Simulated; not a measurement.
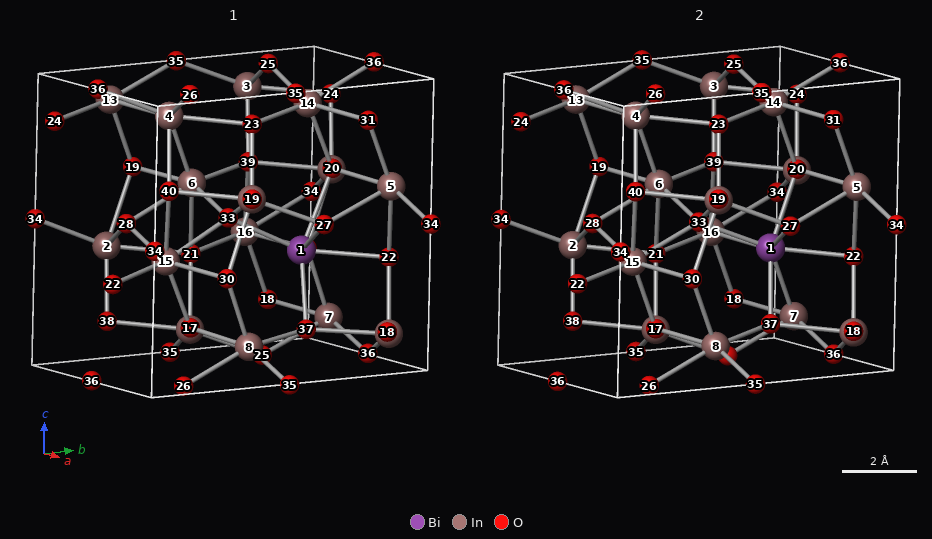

Two geometries of a defect cell of composition In15BiO24, drawn at one scale. One is the start of a relaxation, the other its converged end. The picture is a ball-and-stick view of the cell of the calculation (origin shifted), seen slightly off an axis.

Level of theory: DFT, PBE, plane-wave PAW, default files, scalar-relativistic. Settings: plane-wave cutoff 420 eV; k-point mesh 3 × 3 × 3; occupations fermi dirac; smearing width 0.01 eV; no spin polarisation; atoms relaxed in a fixed cell; force threshold 0.03 eV/Å; at most 40 steps.

**Which of the two is the end point?**

Structure 1 is the relaxed one. After 5 accepted moves (6 points after the start) the energy has fallen by 0.668 eV per cell of the calculation. The largest force component goes from 1.8 to 0.0054 eV/Å. 1 step only repeated the SCF at the same geometry. The largest moves, 0.18 Å, are those of O atoms. By element the largest moves are O 0.18 Å, Bi 0.12 Å, In 0.05 Å. The lattice vectors keep their values. Among the contacts that change: Bi–O 2.133 → 2.260 Å, Bi–O 2.262 → 2.381 Å, In–O 2.262 → 2.212 Å, In–O 2.133 → 2.104 Å. Among the angles between lasting bonds that change: Bi–O–In 131.4° → 124.7°, O–Bi–O 159.9° → 153.4°, In–O–In 131.4° → 137.8°.

Limits of the set-up: the periodic images lie only 8.0 Å apart, so the values are limited by the cell's size.

Timing: the run behind this (40 atoms in its input) took 11 min of wall time on one thread of Arm Neoverse V1. Launch command: `dft run input.yaml --threads 1 --pin off --max-ram 3072MiB --backend cpu --events-out ev --progress --plain --runs-dir out`. The host was shared with other jobs. The program was a development build.
